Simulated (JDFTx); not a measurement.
# InP: single-point calculation at one volume of an equation of state

The run: single-point calculation at one volume of an equation of state of InP (F-43m, 2 atoms in the cell). Method and program: Kohn-Sham DFT of a periodic cell, PBEsol, PseudoDojo-SR-PBEsol-0.4.1-standard, no spin polarisation (JDFTx 1.7.0 (patched build)).

The structure derives from an entry of the Crystallography Open Database. It belongs to a series of runs on one base structure; here: volume scaled by 1.0.

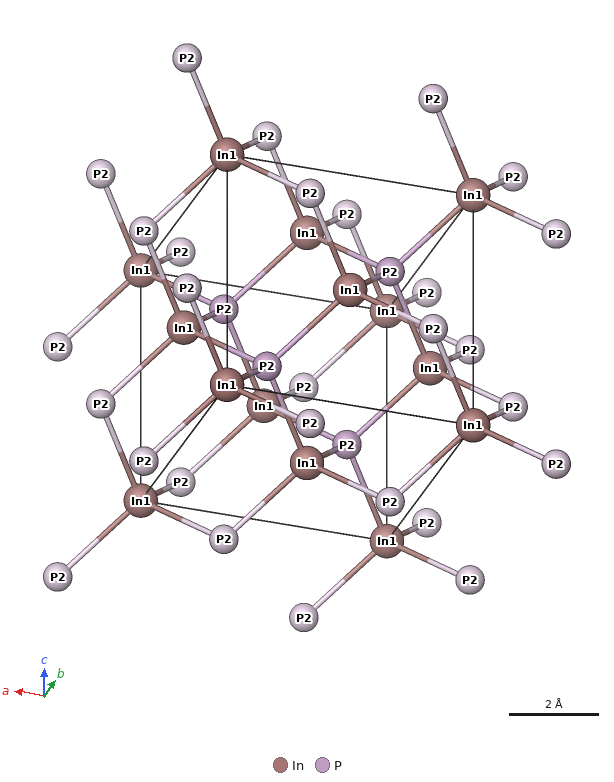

The input geometry (ball-and-stick view of the cell 4 times as large as that of the calculation, set on its symmetry axes, seen at an oblique angle; neighbours outside the cell are drawn fainter; atoms are numbered from 1 in the order of the input). An atom can appear more than once, as a periodic image. Near neighbours in the periodic cell (some may lie outside the picture): In has 4 P at 2.54 Å; P has 4 In at 2.54 Å.

### Input file
```
lattice \
    0.0000000000     2.9305000000     2.9305000000 \
    2.9305000000     0.0000000000     2.9305000000 \
    2.9305000000     2.9305000000     0.0000000000
latt-scale 1.889726124626 1.889726124626 1.889726124626
coords-type Lattice
ion In     0.0000000000     0.0000000000     0.0000000000 1
ion P      0.7500000000     0.7500000000     0.7500000000 1

ion-species pseudo/In.upf
ion-species pseudo/P.upf
elec-cutoff 35 280
elec-ex-corr gga-PBEsol
kpoint-folding 8 8 8
elec-smearing Fermi 0.0018374661
elec-n-bands 15
electronic-SCF nIterations 100 energyDiffThreshold 1e-09
electronic-minimize nIterations 30 energyDiffThreshold 1e-7
forces-output-coords Cartesian

dump-name run.$VAR
dump End Ecomponents EigStats BandEigs Kpoints Forces Stress
```

Machine: 1 thread of Arm Neoverse V2, 24 GiB of memory available, shared host.

Launched with:
```bash
jdftx -c 1 -i InP.in -o InP.out
```

### Log
```
*************** JDFTx 1.7.0 (patched build) ***************

Input parsed successfully to the following command list (including defaults):
[... the input with its defaults ...]

---------- Setting up symmetries ----------

Found 48 point-group symmetries of the bravais lattice
Found 24 space-group symmetries with basis
Applied RMS atom displacement 0 bohrs to make symmetries exact.

---------- Initializing the Grid ----------
R =
[            0      5.53784      5.53784  ]
[      5.53784            0      5.53784  ]
[      5.53784      5.53784            0  ]
unit cell volume = 339.666
G =
[  -0.567295   0.567295   0.567295  ]
[   0.567295  -0.567295   0.567295  ]
[   0.567295   0.567295  -0.567295  ]
Minimum fftbox size, Smin = [  60  60  60  ]
Chosen fftbox size, S = [  60  60  60  ]

---------- Initializing tighter grid for wavefunction operations ----------
R =
[            0      5.53784      5.53784  ]
[      5.53784            0      5.53784  ]
[      5.53784      5.53784            0  ]
unit cell volume = 339.666
G =
[  -0.567295   0.567295   0.567295  ]
[   0.567295  -0.567295   0.567295  ]
[   0.567295   0.567295  -0.567295  ]
Minimum fftbox size, Smin = [  44  44  44  ]
Chosen fftbox size, S = [  48  48  48  ]

---------- Exchange Correlation functional ----------
Initalized PBEsol GGA exchange.
Initalized PBEsol GGA correlation.

---------- Setting up pseudopotentials ----------
Width of ionic core gaussian charges (only for fluid interactions / plotting) set to 0

Reading pseudopotential file 'pseudo/In.upf':
  'In' pseudopotential, 'PBESOL' functional
  Generated using ONCVPSP code by D. R. Hamann
  13 valence electrons, 3 orbitals, 6 projectors, 1001 radial grid points, with lMax = 2
    4D    l: 2   occupation: 10.0   eigenvalue: -0.683211
    5S    l: 0   occupation:  2.0   eigenvalue: -0.303394
    5P    l: 1   occupation:  1.0   eigenvalue: -0.092565
  Core radius for overlap checks: 2.17 bohrs.

Reading pseudopotential file 'pseudo/P.upf':
  'P' pseudopotential, 'PBESOL' functional
  Generated using ONCVPSP code by D. R. Hamann
  5 valence electrons, 2 orbitals, 6 projectors, 1001 radial grid points, with lMax = 2
    3S    l: 0   occupation:  2.0   eigenvalue: -0.511448
    3P    l: 1   occupation:  3.0   eigenvalue: -0.201377
  Core radius for overlap checks: 1.66 bohrs.

Initialized 2 species with 2 total atoms.

Folded 1 k-points by 8x8x8 to 512 k-points.

---------- Setting up k-points, bands, fillings ----------
Adding inversion symmetry to k-mesh for non-inversion-symmetric unit cell.
Reduced to 29 k-points under symmetry.
Computing the number of bands and number of electrons
Calculating initial fillings.
nElectrons:  18.000000   nBands: 15   nStates: 29

----- Setting up reduced wavefunction bases (one per k-point) -----
average nbasis = 3359.189 , ideal nbasis = 3359.293

---------- Setting up ewald sum ----------
Optimum gaussian width for ewald sums = 2.515192 bohr.
Real space sum over 1331 unit cells with max indices [  5  5  5  ]
Reciprocal space sum over 2197 terms with max indices [  6  6  6  ]

---------- Allocating electronic variables ----------
Initializing wave functions:  linear combination of atomic orbitals
Note: number of bands (15) exceeds available atomic orbitals (13)
In pseudo-atom occupations:   s ( 2 )  p ( 1 )  d ( 10 )
P pseudo-atom occupations:   s ( 2 )  p ( 3 )
	FillingsUpdate:  mu: +0.297196676  nElectrons: 18.000000
LCAOMinimize: Iter:   0  F: -63.2324171099912604  |grad|_K:  2.990e-03  alpha:  1.000e+00
	FillingsUpdate:  mu: +0.277707680  nElectrons: 18.000000
LCAOMinimize: Iter:   1  F: -63.2467684945384576  |grad|_K:  7.376e-05  alpha:  4.735e-01  linmin: -2.780e-01  cgtest:  7.764e-01
LCAOMinimize: Encountered beta<0, resetting CG.
	FillingsUpdate:  mu: +0.277374687  nElectrons: 18.000000
LCAOMinimize: Iter:   2  F: -63.2467788482105604  |grad|_K:  2.032e-05  alpha:  5.833e-01  linmin: -3.600e-05  cgtest:  2.783e-03
	FillingsUpdate:  mu: +0.277516451  nElectrons: 18.000000
LCAOMinimize: Iter:   3  F: -63.2467798279061526  |grad|_K:  8.608e-07  alpha:  7.268e-01  linmin: -4.448e-03  cgtest: -6.207e-03
	FillingsUpdate:  mu: +0.277515252  nElectrons: 18.000000
LCAOMinimize: Iter:   4  F: -63.2467798302670516  |grad|_K:  6.931e-08  alpha:  9.754e-01  linmin: -1.177e-03  cgtest: -8.445e-03
LCAOMinimize: Converged (|Delta F|<1.000000e-06 for 2 iters).

-------- Electronic minimization -----------
Will mix electronic density at each iteration.
	FillingsUpdate:  mu: +0.277515252  nElectrons: 18.000000
	FillingsUpdate:  mu: +0.267846157  nElectrons: 18.000000
SCF: Cycle:  0   F: -63.283097084114281   dF: -3.632e-02   |Residual|: 4.375e-02   |deigs|: 1.504e-01
	FillingsUpdate:  mu: +0.268296094  nElectrons: 18.000000
SCF: Cycle:  1   F: -63.283861007871046   dF: -7.639e-04   |Residual|: 2.482e-02   |deigs|: 8.908e-03
	FillingsUpdate:  mu: +0.270289165  nElectrons: 18.000000
SCF: Cycle:  2   F: -63.283991786814617   dF: -1.308e-04   |Residual|: 3.536e-03   |deigs|: 3.186e-03
	FillingsUpdate:  mu: +0.270664476  nElectrons: 18.000000
SCF: Cycle:  3   F: -63.284002053517405   dF: -1.027e-05   |Residual|: 1.627e-03   |deigs|: 1.185e-03
	FillingsUpdate:  mu: +0.271091104  nElectrons: 18.000000
SCF: Cycle:  4   F: -63.284005340621434   dF: -3.287e-06   |Residual|: 6.277e-04   |deigs|: 6.213e-04
	FillingsUpdate:  mu: +0.271087178  nElectrons: 18.000000
SCF: Cycle:  5   F: -63.284006443274016   dF: -1.103e-06   |Residual|: 2.120e-04   |deigs|: 6.136e-04
	FillingsUpdate:  mu: +0.271158309  nElectrons: 18.000000
SCF: Cycle:  6   F: -63.284007144493231   dF: -7.012e-07   |Residual|: 4.919e-05   |deigs|: 3.916e-04
	FillingsUpdate:  mu: +0.271160645  nElectrons: 18.000000
SCF: Cycle:  7   F: -63.284007485999211   dF: -3.415e-07   |Residual|: 3.166e-05   |deigs|: 3.250e-04
	FillingsUpdate:  mu: +0.271165327  nElectrons: 18.000000
SCF: Cycle:  8   F: -63.284007611704524   dF: -1.257e-07   |Residual|: 8.534e-06   |deigs|: 3.392e-04
	FillingsUpdate:  mu: +0.271163351  nElectrons: 18.000000
SCF: Cycle:  9   F: -63.284007688486987   dF: -7.678e-08   |Residual|: 4.080e-06   |deigs|: 5.761e-04
	FillingsUpdate:  mu: +0.271163588  nElectrons: 18.000000
SCF: Cycle: 10   F: -63.284007714683440   dF: -2.620e-08   |Residual|: 2.442e-06   |deigs|: 4.279e-04
	FillingsUpdate:  mu: +0.271163642  nElectrons: 18.000000
SCF: Cycle: 11   F: -63.284007728995810   dF: -1.431e-08   |Residual|: 1.470e-06   |deigs|: 2.677e-04
	FillingsUpdate:  mu: +0.271163781  nElectrons: 18.000000
SCF: Cycle: 12   F: -63.284007734149810   dF: -5.154e-09   |Residual|: 1.074e-06   |deigs|: 2.717e-04
	FillingsUpdate:  mu: +0.271163816  nElectrons: 18.000000
SCF: Cycle: 13   F: -63.284007736719282   dF: -2.569e-09   |Residual|: 1.088e-06   |deigs|: 6.618e-04
	FillingsUpdate:  mu: +0.271164103  nElectrons: 18.000000
SCF: Cycle: 14   F: -63.284007737677939   dF: -9.587e-10   |Residual|: 1.064e-06   |deigs|: 3.816e-04
	FillingsUpdate:  mu: +0.271164042  nElectrons: 18.000000
SCF: Cycle: 15   F: -63.284007738120998   dF: -4.431e-10   |Residual|: 2.475e-07   |deigs|: 1.366e-04
SCF: Converged (|Delta E|<1.000000e-09 for 2 iters).

Setting wave functions to eigenvectors of Hamiltonian

# Stress tensor in Cartesian coordinates [Eh/a0^3]:
[ -2.39033e-05            0            0  ]
[            0 -2.39033e-05            0  ]
[            0            0 -2.39033e-05  ]

# Ionic positions in lattice coordinates:
ion In   0.000000000000000   0.000000000000000   0.000000000000000 1
ion P   0.750000000000000   0.750000000000000   0.750000000000000 1

# Forces in Cartesian coordinates:
force In  -0.000000000000000  -0.000000000000000  -0.000000000000000 1
force P  -0.000000000000000  -0.000000000000000   0.000000000000000 1

# Energy components:
   Eewald =      -44.8602020981742839
       EH =       18.3648081574465074
     Eloc =      -55.4919928878444892
      Enl =      -13.6811398536413407
      Exc =      -21.8776469290519948
 Exc_core =        9.9497877147147769
       KE =       44.3123785861512332
-------------------------------------
     Etot =      -63.2840073103995948
       TS =        0.0000004277213996
-------------------------------------
        F =      -63.2840077381209980

IonicMinimize: Iter:   0  F: -63.284007738120998  |grad|_K:        nan
IonicMinimize: None of the convergence criteria satisfied after 0 iterations.

#--- Lowdin population analysis ---
# oxidation-state In +0.285
# oxidation-state P -0.251

Dumping 'run.eigStats' ...
	eMin: -0.270307 at state 20 ( [ +0.000000 +0.500000 +0.500000 ] spin 0 )
	HOMO: +0.258749 at state 0 ( [ +0.000000 +0.000000 +0.000000 ] spin 0 )
	mu  : +0.271164
	LUMO: +0.281291 at state 0 ( [ +0.000000 +0.000000 +0.000000 ] spin 0 )
	eMax: +0.677779 at state 24 ( [ +0.125000 +0.375000 +0.500000 ] spin 0 )
	HOMO-LUMO gap: +0.022542
	Optical gap  : +0.022542 at state 0 ( [ +0.000000 +0.000000 +0.000000 ] spin 0 )
Done!
```

### Results in brief

| quantity | value |
| --- | --- |
| outcome | converged |
| space group (tolerance 0.01 Å) | F-43m (216) |
| electrons treated | 18 |
| free energy | −1722.0456 eV |
| Fermi energy | 7.379 eV |
| gap on the k-point mesh | 0.61 eV |
| pressure | 0.70 GPa |
| largest force (length of the vector) | under 0.001 eV/Å |
| wall time | 1.8 min |
| peak memory | 0.13 GiB |
